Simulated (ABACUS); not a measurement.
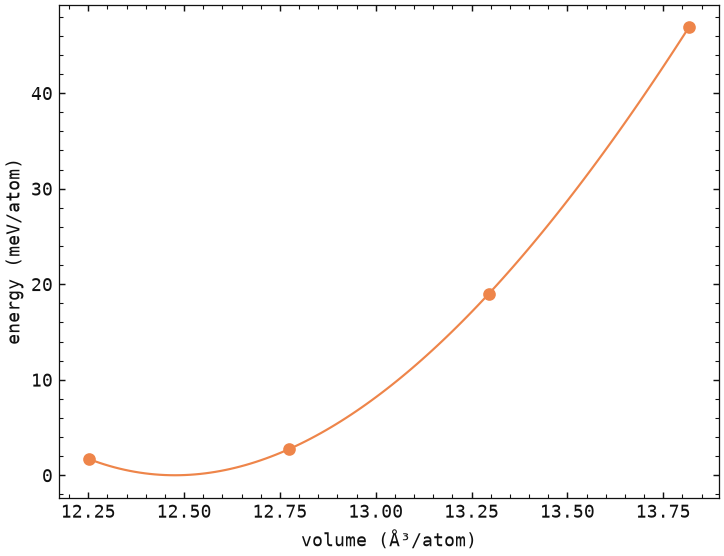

The plot gives the computed energy against volume.

Computed with ABACUS 3.10.1: DFT in plane waves or numerical atomic orbitals with pseudopotentials, no spin polarisation; energies at scaled volumes of the given cell, shape and fractions fixed, counted from the fit's minimum, third-order Birch-Murnaghan fit. Level: LDA.

For which of these solids was it computed?
A. CdF₂, Fm-3m (No. 225)
B. PbF₂, Fm-3m (No. 225)
C. BaO, Fm-3m (No. 225)

Answer. A, CdF₂: energy from 1.68 meV/atom to 46.89 meV/atom, V0 12.48 Å³/atom, B0 130 GPa. The others give: PbF₂, energy from 0.00 meV/atom to 57.70 meV/atom, V0 16.32 Å³/atom, B0 88.2 GPa; BaO, energy from 0.01 meV/atom to 32.46 meV/atom, V0 20.35 Å³/atom, B0 85.6 GPa.

For PbF₂, limits of the calculation: the fit and the printed pressures don't fully agree, or the minimum lies near the end of the range; spin-orbit coupling left out, heavy elements.

Timing: 14 of the runs behind this (LDA equation of state; inputs of 2 to 3 atoms) took 9.2 s to 3.1 min of wall time each (median 13 s), on 4 MPI ranks of AMD EPYC 7R43 (Zen 3) or Intel Xeon 6975P-C (Granite Rapids). The hosts were shared with other jobs, which can slow a run.
